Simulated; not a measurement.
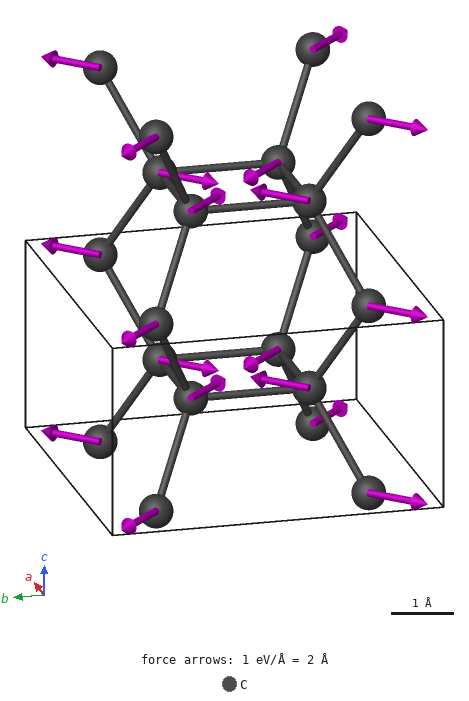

A changed version of a symmetric starting cell of C (made from another compound by putting C in place of Si), with the computed forces as purple arrows. Besides, all lengths are scaled by +3.1 % (volume +9.7 %). Style: ball-and-stick. Shown: the conventional cell (2 times the calculation's cell), repeated 1 × 1 × 2 with one cell outlined, from a free direction. Lengths and directions refer to the drawn axes.

Computed with an electronic-structure code, DFT PBE, scalar-relativistic, plane waves, PAW. Set-up: plane-wave cutoff 420 eV; k-point mesh 10 × 10 × 10; occupations gaussian; smearing width 0.02 eV; no spin polarisation.

Q: Describe the distortion and the response.

A: The atoms keep their fractional coordinates. No relaxation follows. The starting cell wasn't computed here and needn't be at equilibrium, so the pressure needn't be due to the change alone. Among the bonded contacts that change: C–C 1.928 → 1.989 Å, C–C 1.900 → 1.959 Å. The space group stays I4/mmm (No. 139). The pressure is −63.9 GPa (not all of it need come from the change, since the unchanged cell can be under pressure at this level too). The principal stresses (compression positive) are −67.3 GPa along c and −62.2 GPa across it. The largest forces, 0.56 eV/Å, act on 4 C atoms of the calculation's cell.

Timing: the PBE single point behind this (4 atoms in its input) took 3.9 s (wall time) on one thread (processor not recorded). Command: `dft run input.yaml --threads 1 --pin off --max-ram 1331MiB --backend cpu --events-out ev --progress --plain --runs-dir out`. The program was a development build.
